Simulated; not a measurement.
Geometry relaxation, with input and output: CuAg₂I₃ (part 3 of 3)

The same run, continued: CuAg₂I₃ (P6₃mc, 12 atoms in the cell); DFT PBE, scalar-relativistic, plane waves, PAW, no spin polarisation; cutoff 420 eV, 6×6×2 k-mesh, Gaussian smearing of 0.02 eV. The structure derives from an entry of the Crystallography Open Database. It belongs to a series of runs on one base structure; here: superlattice of 2 and 1 planes along [0 0 1].

Geometry of the input (Å; fractional positions):
```
4.5562  0.0000  0.0000
-2.2781  3.9457  0.0000
0.0000  0.0000  22.3569
Ag 0.6667  0.3333  0.2092
Ag 0.3333  0.6667  0.0426
I  0.6667  0.3333  0.0008
I  0.3333  0.6667  0.1674
Ag 0.6667  0.3333  0.5426
Cu 0.3333  0.6667  0.3759
I  0.6667  0.3333  0.3341
I  0.3333  0.6667  0.5008
Cu 0.6667  0.3333  0.8759
Ag 0.3333  0.6667  0.7092
I  0.6667  0.3333  0.6674
I  0.3333  0.6667  0.8341
```

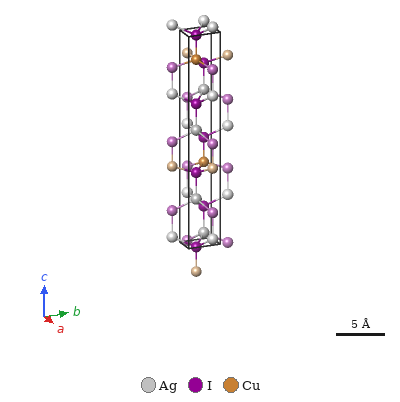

Figure 1. The geometry at step 6 of the log (ball-and-stick view of the cell of the calculation, seen slightly off an axis; neighbours outside the cell are drawn fainter).

Trajectory as extended XYZ, continued
```
12
Lattice="4.5091 0.0000 0.0000 -2.2546 3.9050 0.0000 0.0000 0.0000 22.7500" Properties=species:S:1:pos:R:3:forces:R:3 step=6 energy=-88692.53069 pressure_GPa=0.01
Ag    2.2546    1.3017    4.9306    0.0000   0.0000  -0.0006
Ag    0.0000    2.6033    0.9413    0.0000   0.0000   0.0003
I     2.2546    1.3017   -0.2171    0.0000   0.0000  -0.0007
I     0.0000    2.6033    3.7702    0.0000   0.0000  -0.0009
Ag    2.2546    1.3017   12.3163    0.0000   0.0000   0.0003
Cu    0.0000    2.6033    8.5194    0.0000   0.0000  -0.0020
I     2.2546    1.3017    7.7631    0.0000   0.0000   0.0039
I     0.0000    2.6033   11.1579    0.0000   0.0000  -0.0007
Cu    2.2546    1.3017   19.8944    0.0000   0.0000  -0.0020
Ag    0.0000    2.6033   16.3056    0.0000   0.0000  -0.0006
I     2.2546    1.3017   15.1452    0.0000   0.0000  -0.0009
I     0.0000    2.6033   19.1381    0.0000   0.0000   0.0039
```

Summary

```json
{"quantity": "outcome", "value": "converged"}
{"quantity": "space group (tolerance 0.01 Å)", "value": "P6₃mc (186)"}
{"quantity": "electrons treated", "value": "216"}
{"quantity": "free energy", "value": "−88692.5307 eV"}
{"quantity": "Fermi energy", "value": "7.327 eV"}
{"quantity": "gap on the k-point mesh", "value": "1.02 eV"}
{"quantity": "pressure", "value": "0.01 GPa"}
{"quantity": "final volume", "value": "400.58 Å³"}
{"quantity": "largest force (length of the vector) at the end", "value": "0.004 eV/Å"}
{"quantity": "final cell", "value": "a = 4.509 Å, b = 4.509 Å, c = 22.750 Å, α = 90.00°, β = 90.00°, γ = 120.00°"}
{"quantity": "hardware", "value": "2 threads of Arm Neoverse N1, 98 GiB of memory available, shared host"}
{"quantity": "wall time", "value": "9.8 min (CPU time 19 min)"}
{"quantity": "peak memory", "value": "1.1 GiB"}
```
